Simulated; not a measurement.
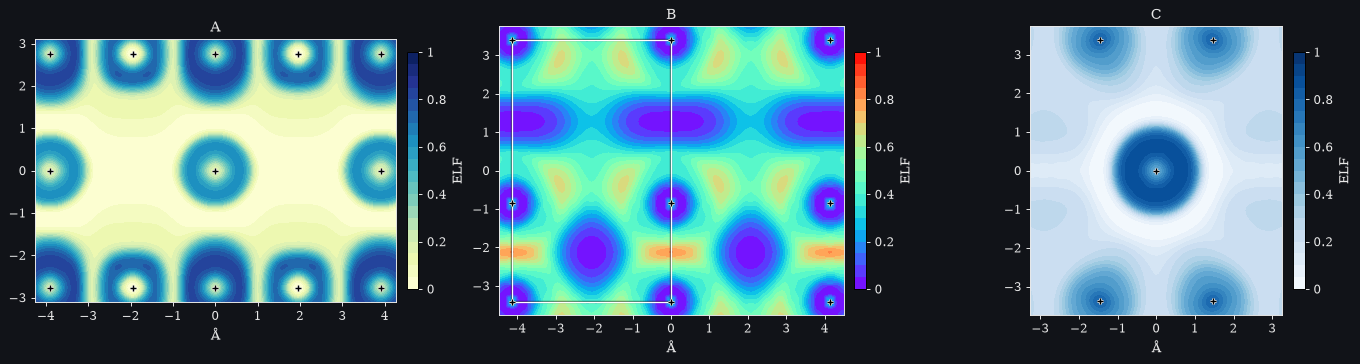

The ELF of 3 systems, each on a plane through atoms (crosses mark nuclei in the plane).

Level of theory: DFT PBE, scalar-relativistic, plane waves, PAW.

System 1: Ge, the (010) plane of the conventional cell. Space group P6₃/mmc; a structure from a database of computed crystals, not necessarily the ambient phase; changed on purpose from its base cell (volume × 1.06, shape and atoms relaxed); computed pressure about −3 GPa in this cell.

```
CELL_PARAMETERS angstrom
4.13873 0.00000 0.00000
-2.06936 3.58424 0.00000
0.00000 0.00000 6.82056
ATOMIC_POSITIONS crystal
Ge 0.66667 0.33333 0.06261
Ge 0.33333 0.66667 0.56261
Ge 0.66667 0.33333 0.43739
Ge 0.33333 0.66667 0.93739
```

System 2: NaWO$_{3}$, the (011̄) plane of the conventional cell. Space group Pm-3m; computed without spin polarisation.

System 3: KAu$_{5}$, the (101) plane of the conventional cell. Space group P6/mmm.

Question: Which map belongs to which system?

Answer: Panel A is system 2, NaWO$_{3}$: the plane holds Na, W and O. W–O (1.95 Å): the ELF peaks at about 0.80 in the valence shell of O, 0.6 Å from its nucleus, and drops to about 0.20 between the two atoms. Panel B is system 1, Ge: the plane holds Ge. Ge–Ge (2.56 Å): the ELF peaks at about 0.80 between the atoms. Panel C is system 3, KAu$_{5}$: the plane holds K and Au. Au–Au (2.91 Å): the ELF is about 0.20 at the midpoint (no shared electron pair shows on this line).

Wall time of the runs: PBE fixed-volume relaxation (4 atoms), 47 s; PBE cell relaxation (2 runs, 5 to 6 atoms), 10 s to 2.7 min each. They ran on one thread of Arm Neoverse V2. Launch command: `dft run input.yaml --threads 1 --pin off --max-ram 2560MiB --backend cpu --events-out ev --progress --plain --runs-dir out`. Each time covers all that its run computed. The hosts were shared with other jobs. The program was a development build.
